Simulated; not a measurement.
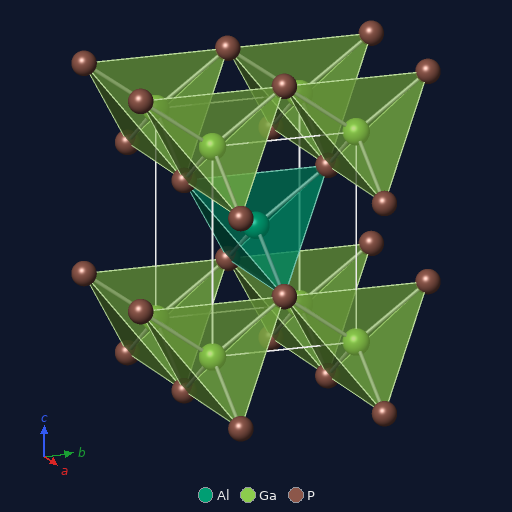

System: interstitial (added C) in AlGaP₂. The picture shows the cell.

Structure:
```
CELL_PARAMETERS angstrom
3.89610 0.00000 0.00000
0.00000 3.89610 0.00000
0.00000 0.00000 5.50200
ATOMIC_POSITIONS crystal
Al 0.50000 0.50000 0.50000
Ga 0.00000 0.00000 0.00000
P 0.00000 0.50000 0.25120
P 0.50000 0.00000 0.74880
```

Computed with an electronic-structure code: charge states of a point defect in a periodic supercell, each relaxed, energies over the elements' standard states with the Fermi level at the host's valence band top, point-charge and potential alignment terms added, no band filling term, levels over that top; plane waves with PAW datasets; energies extrapolated to zero smearing. Level: PBE, allowed.

- host atoms in supercell: 32
- wave cutoff: 420 eV
- k mesh: 2×2×2
- occupations: Gaussian
- smearing width: 0.01 eV
- k shift: (0.5, 0.5, 0.5) (mesh steps)
- start displacement: 0.06 Å
- defect kind: interstitial
- removed element: none
- added element: C
- defect place: (0.5, 0.5, 0) (fraction of the host cell vector)
- host gap: 1.632 eV
- static dielectric xx yy zz: (11.58, 11.58, 11.63)

What does the calculation give for the formation energy of each charge state against the Fermi level?

The stable charge changes at 0.80 eV (+1/0) above the valence band top. Of the charges run, the lowest is +1 at the valence band top, 0 at mid-gap and 0 at the conduction band bottom, 1.63 eV higher. With the Fermi level at mid-gap the formation energy is 4.6 eV against the elements' standard states.

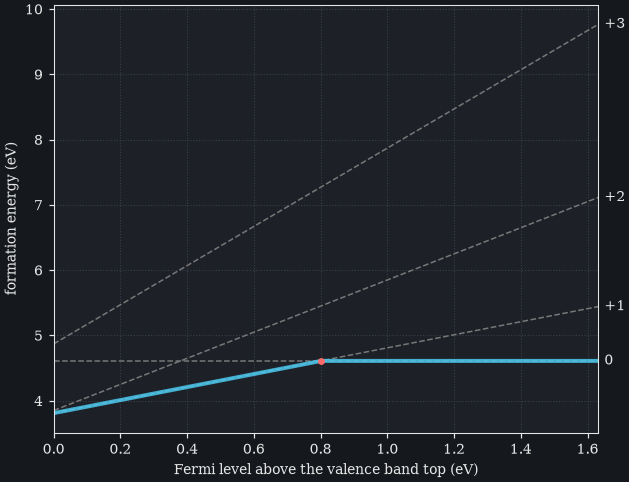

The thick line follows the lowest charge state; the axis spans the host's computed gap.

Limits of the calculation: a crossing between the sampled k points may be missed; charged cell in a neutralising background; coarse k mesh; fractional moment from partly filled bands; narrow smearing for a metal; potential alignment in doubt; random start near the defect, other minima possible; small supercell.

Wall-clock times: PBE single point (32 atoms), 7.1 s on 4 threads of Arm Neoverse V2; PBE relaxation (4 runs, 33 atoms), 59 s to 4 min each on 4 threads of Intel Xeon Platinum 8488C (Sapphire Rapids). Launch command of the longest: `dft run input.yaml --threads 4 --pin off --max-ram 10240MiB --backend cpu --events-out ev --progress --plain --runs-dir out`. The times give a sense of scale, and aren't a controlled comparison. The machines were shared, and the program was a development build.
